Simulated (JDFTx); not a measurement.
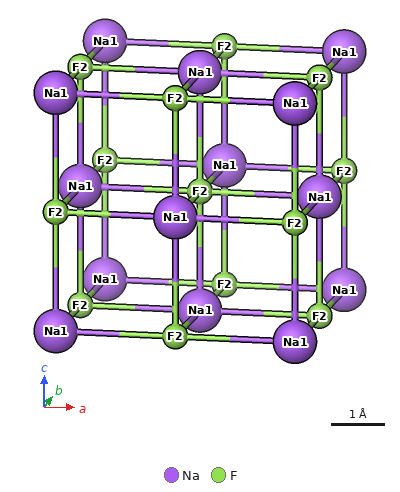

The structure (ball-and-stick view of the cell 4 times as large as that of the calculation, set on its symmetry axes, seen slightly off an axis; atoms are numbered from 1 in the order of the input). An atom can appear more than once, as a periodic image.

**Single-point calculation of NaF (part 1 of 2)**

System: NaF (2 atoms in the cell).
Method: Kohn-Sham DFT of a periodic cell, HSE06, PseudoDojo-SR-PBE-0.5-standard, no spin polarisation (JDFTx 1.7.0 (patched build)).

The structure derives from an entry of the Crystallography Open Database.

**Output**
```
*************** JDFTx 1.7.0 (patched build) ***************

Input parsed successfully to the following command list (including defaults):
[... the input with its defaults ...]

---------- Setting up symmetries ----------

Found 48 point-group symmetries of the bravais lattice
Found 48 space-group symmetries with basis
Applied RMS atom displacement 0 bohrs to make symmetries exact.

---------- Initializing the Grid ----------
R =
[            0      4.38416      4.38416  ]
[      4.38416            0      4.38416  ]
[      4.38416      4.38416            0  ]
unit cell volume = 168.535
G =
[  -0.716577   0.716577   0.716577  ]
[   0.716577  -0.716577   0.716577  ]
[   0.716577   0.716577  -0.716577  ]
Minimum fftbox size, Smin = [  56  56  56  ]
Chosen fftbox size, S = [  56  56  56  ]

---------- Initializing tighter grid for wavefunction operations ----------
R =
[            0      4.38416      4.38416  ]
[      4.38416            0      4.38416  ]
[      4.38416      4.38416            0  ]
unit cell volume = 168.535
G =
[  -0.716577   0.716577   0.716577  ]
[   0.716577  -0.716577   0.716577  ]
[   0.716577   0.716577  -0.716577  ]
Minimum fftbox size, Smin = [  40  40  40  ]
Chosen fftbox size, S = [  40  40  40  ]

---------- Exchange Correlation functional ----------
Initalized omega-PBE short-ranged GGA exchange.
Initalized PBE GGA exchange.
Initalized PBE GGA correlation.
Will include 0.25 x screened exact exchange with range-parameter 0.11

---------- Setting up pseudopotentials ----------
Width of ionic core gaussian charges (only for fluid interactions / plotting) set to 0

Reading pseudopotential file 'pseudo/Na.upf':
  'Na' pseudopotential, 'PBE' functional
  Generated using ONCVPSP code by D. R. Hamann
  9 valence electrons, 3 orbitals, 4 projectors, 1001 radial grid points, with lMax = 1
    2S    l: 0   occupation:  2.0   eigenvalue: -2.085640
    2P    l: 1   occupation:  6.0   eigenvalue: -1.053708
    3S    l: 0   occupation:  1.0   eigenvalue: -0.100838
  Core radius for overlap checks: 1.48 bohrs.

Reading pseudopotential file 'pseudo/F.upf':
  'F' pseudopotential, 'PBE' functional
  Generated using ONCVPSP code by D. R. Hamann
  7 valence electrons, 2 orbitals, 5 projectors, 832 radial grid points, with lMax = 2
    2S    l: 0   occupation:  2.0   eigenvalue: -1.098789
    2P    l: 1   occupation:  5.0   eigenvalue: -0.408344
  Core radius for overlap checks: 1.56 bohrs.

Initialized 2 species with 2 total atoms.

Folded 1 k-points by 3x3x3 to 27 k-points.

---------- Setting up k-points, bands, fillings ----------
Reduced to 4 k-points under symmetry.
Computing the number of bands and number of electrons
Calculating initial fillings.
nElectrons:  16.000000   nBands: 14   nStates: 4

----- Setting up reduced wavefunction bases (one per k-point) -----
average nbasis = 2347.222 , ideal nbasis = 2349.436

----- Initializing Supercell corresponding to k-point mesh -----
Lattice vector linear combinations in supercell:
[   3   0   0  ]
[   0   3   0  ]
[   0   0   3  ]
Supercell lattice vectors:
[  0  13.1525  13.1525  ]
[  13.1525  0  13.1525  ]
[  13.1525  13.1525  0  ]

--- Setting up screened exchange kernel (omega = 0.11) ---
Creating Wigner-Seitz truncated kernel on k-point supercell with sample count [  126 126 126 ]
Constructing Wigner-Seitz cell: 12 faces (12 quadrilaterals, 0 hexagons)
Gaussian width for range separation: 0.979958 bohrs.
FFT grid for long-range part: [ 126 126 126 ].
Planning fourier transform ... Done.
Computing truncated long-range part in real space ... Done.
Adding short-range part in reciprocal space ... Done.
Splitting supercell kernel to unit-cell with k-points ... Done.

---------- Setting up exact exchange ----------
Optimizing transforms to minimize k-point pairs ... done (1650 steps).
Reduced 729 k-pairs to 183 under symmetries.
Transforms per reduced k-pair: 1 min, 20 max, 11.4 mean.

---------- Setting up ewald sum ----------
Optimum gaussian width for ewald sums = 1.991212 bohr.
Real space sum over 1331 unit cells with max indices [  5  5  5  ]
Reciprocal space sum over 2197 terms with max indices [  6  6  6  ]

---------- Allocating electronic variables ----------
Initializing wave functions:  linear combination of atomic orbitals
Note: number of bands (14) exceeds available atomic orbitals (9)
Initializing semi-local functional for LCAO:
Initalized PBE GGA exchange.
Initalized PBE GGA correlation.
Na pseudo-atom occupations:   s ( 2 1 )  p ( 6 )
F pseudo-atom occupations:   s ( 2 )  p ( 5 )
	FillingsUpdate:  mu: +0.252945371  nElectrons: 16.000000
LCAOMinimize: Iter:   0  F: -69.9309899245386362  |grad|_K:  1.572e-02  alpha:  1.000e+00
	FillingsUpdate:  mu: +0.151143337  nElectrons: 16.000000
LCAOMinimize: Iter:   1  F: -69.9786634462411712  |grad|_K:  4.004e-03  alpha:  3.575e-01  linmin: -2.601e-01  cgtest:  8.805e-01
LCAOMinimize: Encountered beta<0, resetting CG.
[... 7 lines of inner loops ...]
LCAOMinimize: Iter:   5  F: -69.9813987706886707  |grad|_K:  3.465e-07  alpha:  9.820e-01  linmin: -4.168e-04  cgtest:  1.250e-02
	FillingsUpdate:  mu: +0.100000000  nElectrons: 16.000000
LCAOMinimize: Iter:   6  F: -69.9813987707260594  |grad|_K:  4.542e-08  alpha:  7.930e-01  linmin:  9.322e-04  cgtest: -4.463e-03
LCAOMinimize: Converged (|Delta F|<1.000000e-06 for 2 iters).

-------- Electronic minimization -----------
Will mix electronic density at each iteration.
Constructing ACE exchange operator ... done.

	FillingsUpdate:  mu: +0.100000000  nElectrons: 16.000000
	FillingsUpdate:  mu: +0.048532397  nElectrons: 16.000000
SCF: Cycle:  0   F: -69.818259300406424   dF: -2.345e-02   |Residual|: 8.079e-02   |deigs|: 1.369e-01
	FillingsUpdate:  mu: +0.029341377  nElectrons: 16.000000
SCF: Cycle:  1   F: -69.813836933695413   dF: +4.422e-03   |Residual|: 1.538e-02   |deigs|: 1.008e-02
	FillingsUpdate:  mu: +0.031375381  nElectrons: 16.000000
SCF: Cycle:  2   F: -69.814030671504540   dF: -1.937e-04   |Residual|: 6.924e-03   |deigs|: 2.148e-03
	FillingsUpdate:  mu: +0.033300262  nElectrons: 16.000000
SCF: Cycle:  3   F: -69.814244321822031   dF: -2.137e-04   |Residual|: 1.135e-03   |deigs|: 1.362e-03
	FillingsUpdate:  mu: +0.033469682  nElectrons: 16.000000
SCF: Cycle:  4   F: -69.814208236429749   dF: +3.609e-05   |Residual|: 4.391e-04   |deigs|: 3.842e-04
	FillingsUpdate:  mu: +0.033549461  nElectrons: 16.000000
SCF: Cycle:  5   F: -69.814234807400908   dF: -2.657e-05   |Residual|: 3.890e-05   |deigs|: 1.956e-04
	FillingsUpdate:  mu: +0.033555390  nElectrons: 16.000000
SCF: Cycle:  6   F: -69.814236560596783   dF: -1.753e-06   |Residual|: 1.256e-05   |deigs|: 1.385e-04
	FillingsUpdate:  mu: +0.033554946  nElectrons: 16.000000
SCF: Cycle:  7   F: -69.814237172740931   dF: -6.121e-07   |Residual|: 6.943e-06   |deigs|: 1.030e-04
	FillingsUpdate:  mu: +0.033554319  nElectrons: 16.000000
SCF: Cycle:  8   F: -69.814237054660296   dF: +1.181e-07   |Residual|: 5.967e-06   |deigs|: 8.999e-05
	FillingsUpdate:  mu: +0.033553582  nElectrons: 16.000000
SCF: Cycle:  9   F: -69.814236829959114   dF: +2.247e-07   |Residual|: 7.861e-06   |deigs|: 8.824e-05
	FillingsUpdate:  mu: +0.033553663  nElectrons: 16.000000
SCF: Cycle: 10   F: -69.814236737863041   dF: +9.210e-08   |Residual|: 5.685e-06   |deigs|: 5.490e-05
	FillingsUpdate:  mu: +0.033553722  nElectrons: 16.000000
SCF: Cycle: 11   F: -69.814236778514399   dF: -4.065e-08   |Residual|: 3.345e-06   |deigs|: 2.981e-05
	FillingsUpdate:  mu: +0.033553763  nElectrons: 16.000000
SCF: Cycle: 12   F: -69.814236837851880   dF: -5.934e-08   |Residual|: 2.083e-06   |deigs|: 2.455e-05
SCF: Converged (|Delta E|<1.000000e-07 for 2 iters).

	FillingsUpdate:  mu: +0.033553763  nElectrons: 16.000000
VxxLoop: Iter:  0   F: -69.814236837851880   dF: -1.943e-02
Constructing ACE exchange operator ... done.

	FillingsUpdate:  mu: +0.033390938  nElectrons: 16.000000
SCF: Cycle:  0   F: -69.815488501696876   dF: -1.252e-03   |Residual|: 6.688e-03   |deigs|: 3.675e-03
	FillingsUpdate:  mu: +0.033389726  nElectrons: 16.000000
SCF: Cycle:  1   F: -69.815515143527065   dF: -2.664e-05   |Residual|: 6.977e-03   |deigs|: 1.372e-05
	FillingsUpdate:  mu: +0.033389704  nElectrons: 16.000000
SCF: Cycle:  2   F: -69.815519166582831   dF: -4.023e-06   |Residual|: 7.039e-03   |deigs|: 2.454e-06
	FillingsUpdate:  mu: +0.033389783  nElectrons: 16.000000
SCF: Cycle:  3   F: -69.815523304430030   dF: -4.138e-06   |Residual|: 7.085e-03   |deigs|: 8.484e-07
	FillingsUpdate:  mu: +0.033389773  nElectrons: 16.000000
SCF: Cycle:  4   F: -69.815524236593163   dF: -9.322e-07   |Residual|: 7.095e-03   |deigs|: 4.321e-07
	FillingsUpdate:  mu: +0.033390429  nElectrons: 16.000000
SCF: Cycle:  5   F: -69.815525030179401   dF: -7.936e-07   |Residual|: 7.106e-03   |deigs|: 4.612e-07
	FillingsUpdate:  mu: +0.033390247  nElectrons: 16.000000
SCF: Cycle:  6   F: -69.815525217442726   dF: -1.873e-07   |Residual|: 7.107e-03   |deigs|: 2.109e-07
	FillingsUpdate:  mu: +0.033391295  nElectrons: 16.000000
SCF: Cycle:  7   F: -69.815525985271449   dF: -7.678e-07   |Residual|: 7.115e-03   |deigs|: 6.006e-07
	FillingsUpdate:  mu: +0.033391314  nElectrons: 16.000000
SCF: Cycle:  8   F: -69.815526024889223   dF: -3.962e-08   |Residual|: 7.116e-03   |deigs|: 1.346e-07
	FillingsUpdate:  mu: +0.033391245  nElectrons: 16.000000
SCF: Cycle:  9   F: -69.815526161273240   dF: -1.364e-07   |Residual|: 7.119e-03   |deigs|: 1.104e-07
	FillingsUpdate:  mu: +0.032749224  nElectrons: 16.000000
SCF: Cycle: 10   F: -69.815320781194643   dF: +2.054e-04   |Residual|: 5.698e-03   |deigs|: 3.852e-04
	FillingsUpdate:  mu: +0.033055305  nElectrons: 16.000000
SCF: Cycle: 11   F: -69.815448751366873   dF: -1.280e-04   |Residual|: 8.387e-03   |deigs|: 2.417e-04
	FillingsUpdate:  mu: +0.032953380  nElectrons: 16.000000
SCF: Cycle: 12   F: -69.815409389331336   dF: +3.936e-05   |Residual|: 7.482e-03   |deigs|: 7.444e-05
	FillingsUpdate:  mu: +0.033226756  nElectrons: 16.000000
SCF: Cycle: 13   F: -69.815443229017973   dF: -3.384e-05   |Residual|: 5.807e-03   |deigs|: 1.287e-04
	FillingsUpdate:  mu: +0.033505420  nElectrons: 16.000000
SCF: Cycle: 14   F: -69.815514133610833   dF: -7.090e-05   |Residual|: 5.380e-03   |deigs|: 1.782e-04
	FillingsUpdate:  mu: +0.033335446  nElectrons: 16.000000
SCF: Cycle: 15   F: -69.815479325317938   dF: +3.481e-05   |Residual|: 5.161e-03   |deigs|: 9.024e-05
	FillingsUpdate:  mu: +0.032857570  nElectrons: 16.000000
SCF: Cycle: 16   F: -69.815296613285071   dF: +1.827e-04   |Residual|: 3.168e-03   |deigs|: 2.807e-04
	FillingsUpdate:  mu: +0.032449005  nElectrons: 16.000000
SCF: Cycle: 17   F: -69.815212804501527   dF: +8.381e-05   |Residual|: 3.890e-03   |deigs|: 2.091e-04
	FillingsUpdate:  mu: +0.032316076  nElectrons: 16.000000
SCF: Cycle: 18   F: -69.815174974814695   dF: +3.783e-05   |Residual|: 4.134e-03   |deigs|: 7.394e-05
	FillingsUpdate:  mu: +0.032233432  nElectrons: 16.000000
SCF: Cycle: 19   F: -69.814992822050414   dF: +1.822e-04   |Residual|: 1.255e-03   |deigs|: 2.863e-04
	FillingsUpdate:  mu: +0.032018168  nElectrons: 16.000000
SCF: Cycle: 20   F: -69.814944563357628   dF: +4.826e-05   |Residual|: 1.133e-04   |deigs|: 1.729e-04
	FillingsUpdate:  mu: +0.032005914  nElectrons: 16.000000
SCF: Cycle: 21   F: -69.814939906529901   dF: +4.657e-06   |Residual|: 3.612e-05   |deigs|: 1.337e-05
	FillingsUpdate:  mu: +0.032013852  nElectrons: 16.000000
SCF: Cycle: 22   F: -69.814942764950075   dF: -2.858e-06   |Residual|: 1.524e-05   |deigs|: 5.564e-06
	FillingsUpdate:  mu: +0.032013225  nElectrons: 16.000000
SCF: Cycle: 23   F: -69.814942779476866   dF: -1.453e-08   |Residual|: 5.859e-06   |deigs|: 1.860e-06
	FillingsUpdate:  mu: +0.032012104  nElectrons: 16.000000
SCF: Cycle: 24   F: -69.814942101970686   dF: +6.775e-07   |Residual|: 1.191e-05   |deigs|: 6.359e-07
	FillingsUpdate:  mu: +0.032012751  nElectrons: 16.000000
SCF: Cycle: 25   F: -69.814942269737585   dF: -1.678e-07   |Residual|: 8.152e-06   |deigs|: 4.061e-07
	FillingsUpdate:  mu: +0.032011176  nElectrons: 16.000000
SCF: Cycle: 26   F: -69.814941627823728   dF: +6.419e-07   |Residual|: 2.024e-05   |deigs|: 9.186e-07
	FillingsUpdate:  mu: +0.032012842  nElectrons: 16.000000
SCF: Cycle: 27   F: -69.814942139672269   dF: -5.118e-07   |Residual|: 1.030e-05   |deigs|: 1.117e-06
	FillingsUpdate:  mu: +0.032013560  nElectrons: 16.000000
SCF: Cycle: 28   F: -69.814942350083385   dF: -2.104e-07   |Residual|: 6.000e-06   |deigs|: 3.492e-07
```

Launch command: `jdftx -c 1 -i NaF.in -o NaF.out`.
